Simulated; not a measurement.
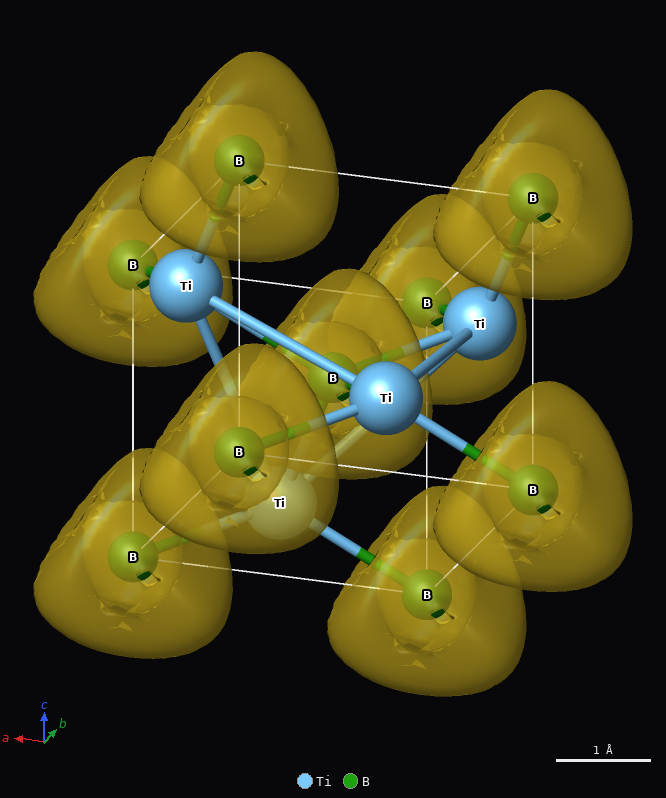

TiB. Isosurface of the ELF at 0.6 (yellow), seen at an oblique angle. Only the valence region is drawn (cores and ρ < 0.01 e/Å³ removed). Sticks mark near contacts.

Space group I-4m2; computed pressure about 106 GPa in this cell; computed without spin polarisation.

Level of theory: DFT r2SCAN, scalar-relativistic, plane waves, PAW.

```yaml
crystal:
  lattice:
    - [2.35841, -2.35841, 0.00000]
    - [2.35841, 2.35841, 0.00000]
    - [0.00000, 0.00000, 3.33479]
  atoms:
    - { symbol: Ti, position: [0.50000, 0.00000, 0.25000] }
    - { symbol: Ti, position: [0.00000, 0.50000, 0.75000] }
    - { symbol: B, position: [0.00000, 0.00000, 0.00000] }
    - { symbol: B, position: [0.50000, 0.50000, 0.50000] }
```

What do the ELF domains correspond to?

Answer. The surface consists of two regions wrapped around B (the valence shell of each), counted in one cell of 4 atoms. Any copies at cell faces, edges or corners count once. Along the contacts the grid gives the following. Ti–B (1.86 Å): the ELF peaks at about 0.60 in the valence shell of B, 0.6 Å from its nucleus, and drops to about 0.35 between the two atoms. Ti–Ti (2.89 Å): the ELF is about 0.50 at the midpoint.

Timing: the r2SCAN single point behind this (2 atoms in its input) took 28 s of wall time on one thread of Intel Xeon 6975P-C (Granite Rapids), with a peak memory of 0.69 GiB. The command was `dft run input.yaml --threads 1 --pin off --max-ram 2560MiB --backend cpu --events-out ev --progress --plain --runs-dir out`. The host was shared, so the time is rough. The program was a development build.
